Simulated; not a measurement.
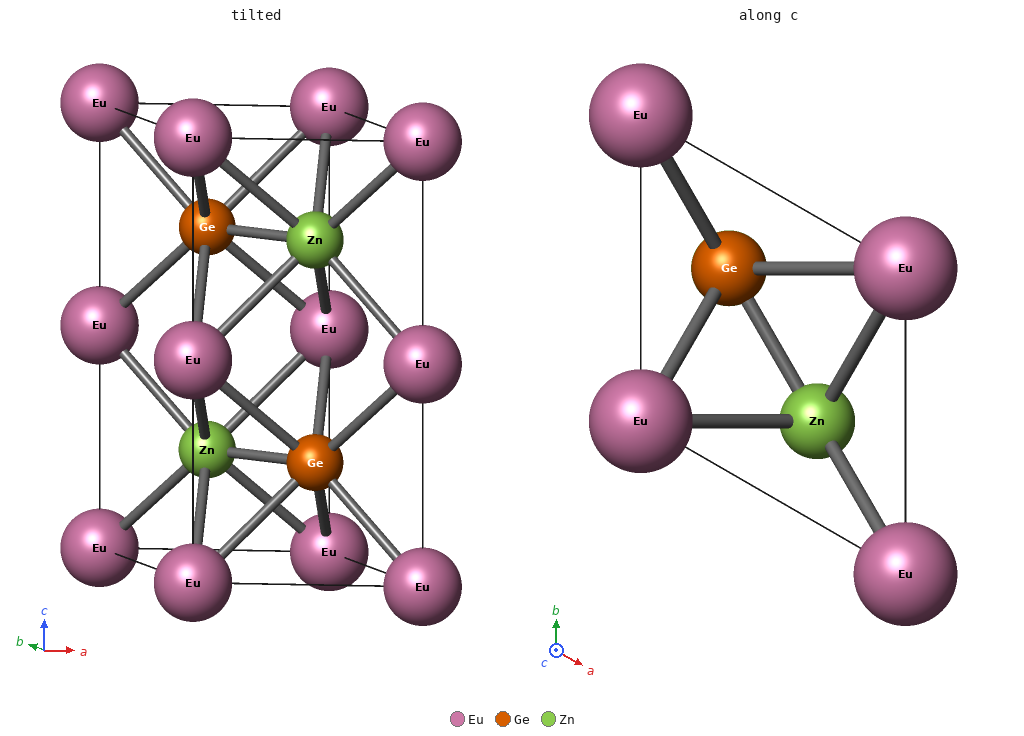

This ball-and-stick model is shown slightly off an axis and along the c axis. One conventional unit cell is framed, with atoms on its boundary repeated.

EuZnGe, ZrBeSi type, space group P6_3/mmc (No. 194), a = 4.330 Å, b = 4.330 Å, c = 8.460 Å, α = 90.00°, β = 90.00°, γ = 120.00°. Origin of the cell: a structure listed in the Materials Project. Earlier steps of the study, as a rule a relaxation of our own, may have changed the cell and positions, so they can lie some per cent off the listed ones. It was run through an electronic-structure code as a DFT input.

This one geometry was computed with an electronic-structure code (DFT, plane waves, PAW) at four levels of theory: PBE with spin-orbit coupling, PBEsol, r2SCAN and LDA.

> Which level gives the highest pressure at this volume, and what does that say about its equilibrium volume?

Highest: PBE with spin-orbit coupling (-0.2 GPa), which points to the largest equilibrium volume. Lowest, with the smallest volume: LDA (-5.6 GPa). Levels within 0.5 GPa of each other can't be told apart.

> How does the band gap change with the level of theory?

All levels give a metal.

> Collect the results in a table.

| level | cutoff (eV) | k-mesh of the run's cell | gap (eV) | pressure (GPa) | absolute moment (μB/atom) |
| --- | --- | --- | --- | --- | --- |
| PBE with spin-orbit coupling | 420 | 8×8×4 | metal | -0.2 | 2.37 |
| PBEsol | 420 | 8×8×4 | metal | -3.3 | 2.38 |
| r2SCAN | 500 | 8×8×4 | metal | -0.9 | 2.41 |
| LDA | 420 | 8×8×4 | metal | -5.6 | 2.37 |

Gaps are taken on the k-mesh, the band path or extra points of each run.

Wall time of the runs with 6 atoms in the input: PBEsol single point, 10 s; LDA single point, 12 s; r2SCAN single point, 36 s; PBE single point with spin-orbit coupling, 4.7 min. They ran on 4 threads of Arm Neoverse V2. Launch command: `dft run input.yaml --threads 4 --pin off --max-ram 7168MiB --backend cpu --events-out ev --progress --plain --runs-dir out`. The times give a sense of scale, and aren't a controlled comparison. The hosts were shared with other jobs. The program was a development build.
